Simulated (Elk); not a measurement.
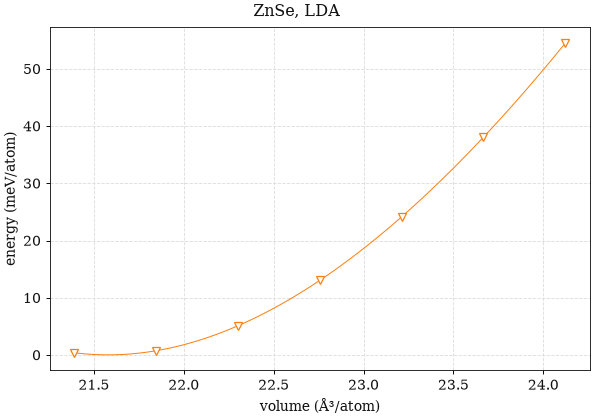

Plotted: energy against volume for ZnSe, space group F-43m (No. 216).

Cell as given: a = 4.008 Å, b = 4.008 Å, c = 4.008 Å, α = 60.00°, β = 60.00°, γ = 60.00°; 2 atoms.

Computed with Elk 11.2.3 (patched build): all-electron LAPW DFT, no spin polarisation; energies at scaled volumes of the given cell, shape and fractions fixed, counted from the fit's minimum, third-order Birch-Murnaghan fit. Level: LDA.

| setting | value |
| --- | --- |
| k mesh | 8×8×8 |
| occupations | Fermi–Dirac |
| smearing width | 0.05 eV |
| potentials | APW+lo converged |
| program settings | rgkmax 10 |

This calculation gives: equilibrium volume 21.58 Å³/atom and bulk modulus 71.7 GPa.

Now the level changes from LDA to PBE. The second calculation uses k mesh 8×8×8. What happens?

The equilibrium volume rises from 21.58 to 23.56 Å³/atom (+9.2 %) and the bulk modulus falls from 71.7 to 56.6 GPa (−21 %). As usual, the local density approximation binds more tightly than this gradient-corrected functional.

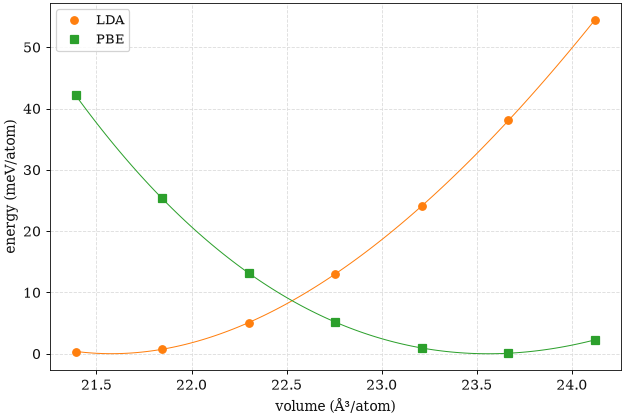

The two results together.

V0 and the bulk modulus come from third-order Birch–Murnaghan fits.

Wall times with 2 atoms in the input: LDA equation of state, 9.4 min on 4 threads of Arm Neoverse V2; PBE single point, 22 min on 4 threads of Intel Xeon at 2.5 GHz (Skylake/Cascade Lake). Launch command: `OMP_NUM_THREADS=4 elk`. The times give a sense of scale, and aren't a controlled comparison. The hosts were shared, so the times are rough.
